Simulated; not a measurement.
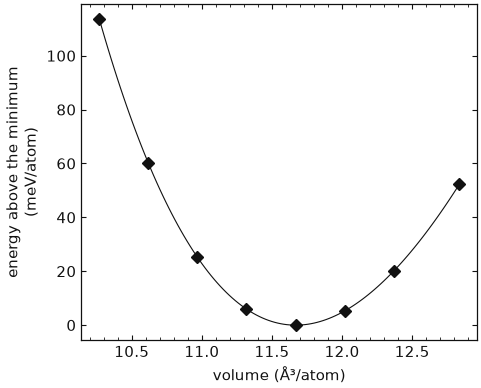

Method: third-order Birch-Murnaghan fit to density functional energies at scaled volumes of the given relaxed cell, shape and atoms relaxed at each volume (as far as symmetry leaves them free); energies count from the fitted minimum; plane waves with PAW datasets, Γ-centred k mesh. Level: PBEsol, no spin polarisation.

| setting | value |
| --- | --- |
| wave cutoff | 420 eV |
| k mesh | 12×12×12 |
| occupations | Gaussian |
| smearing width | 0.02 eV |

Cell as given: a = 8.794 Å, b = 8.794 Å, c = 8.794 Å, α = 21.73°, β = 21.73°, γ = 21.73°; 7 atoms.

Energy above the minimum against volume for ZnInGaO₄, space group R3m (No. 160).

A third-order Birch–Murnaghan fit gives V0 = 11.67 Å³/atom, B0 = 171 GPa and B′ = 4.5. The energy above the minimum is 113.7 meV/atom at volume 10.268 Å³/atom and 52.2 meV/atom at 12.835 Å³/atom; the lowest computed point is at volume 11.668 Å³/atom (0.0 meV/atom), in a single well.

Wall times with 7 atoms in the input, where recorded: PBEsol fixed-volume relaxation (7 runs), 2 to 2.8 min each on 2 threads of Arm Neoverse V1; PBEsol cell relaxation, 5 min on 2 threads of Arm Neoverse V2. This isn't a like-for-like benchmark. The hosts were shared, so the times are rough. The program was a development build.
